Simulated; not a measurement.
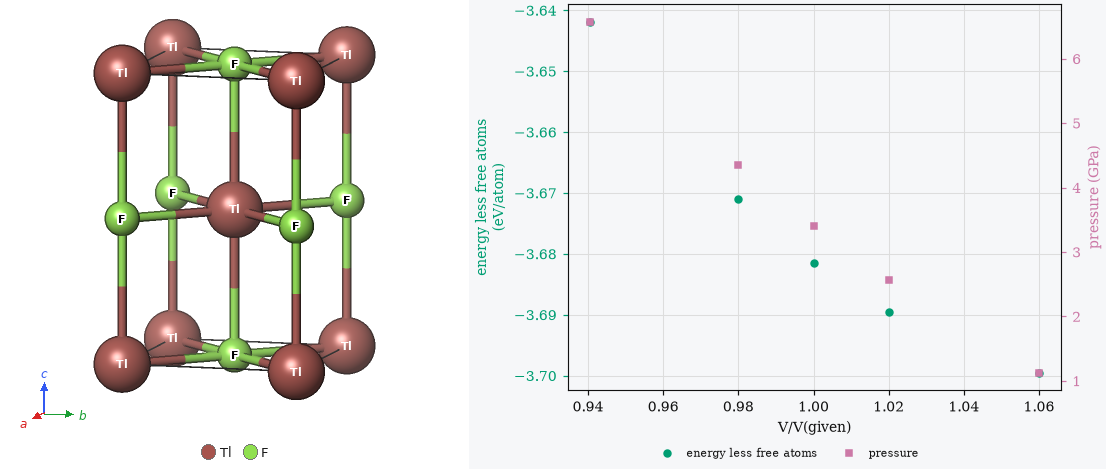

Method: periodic Kohn-Sham DFT of a crystal at fixed atoms, scaled to the stated factor times the given cell; pressure positive in compression, energy less spherical unpolarised free atoms. Level: PBE, no spin-orbit coupling.

method all-electron LAPW; relativity scalar; k mesh 10×10×10; occupations Fermi–Dirac; smearing width 0.02 eV; basis error target 0.25 (meV/atom); nucleus Gaussian.

Cell as given: a = 4.057 Å, b = 4.057 Å, c = 4.057 Å, α = 124.61°, β = 124.61°, γ = 82.18°; 2 atoms.

Figure. Energy less free atoms and pressure against V/V(given) for TlF, space group I4/mmm (No. 139). The conventional cell is drawn beside the plot.

V(given) is 21.74 Å³/atom.

The energy less free atoms falls from −3.6419 eV/atom at V/V(given) 0.941 to −3.6995 eV/atom at 1.060. The pressure falls from 6.572 GPa at V/V(given) 0.941 to 1.127 GPa at 1.060.

Limits of the calculation: no spin-orbit coupling on heavy atoms; the volumes run don't bracket the minimum of the energy, so any equilibrium value is extrapolated; shape and atomic fractions are frozen while scaling, which makes layered, chain and framework solids too stiff.

Timing: 5 timed runs behind this (inputs of 2 atoms) took 19 to 27 s of wall time each (median 21 s), on one thread of Intel Xeon 6975P-C (Granite Rapids). Launch command: `dft run input.yaml --threads 1 --pin off --max-ram 2048MiB --backend cpu --events-out ev --progress --plain --runs-dir out`. The hosts were shared, so the times are rough. The program was a development build.
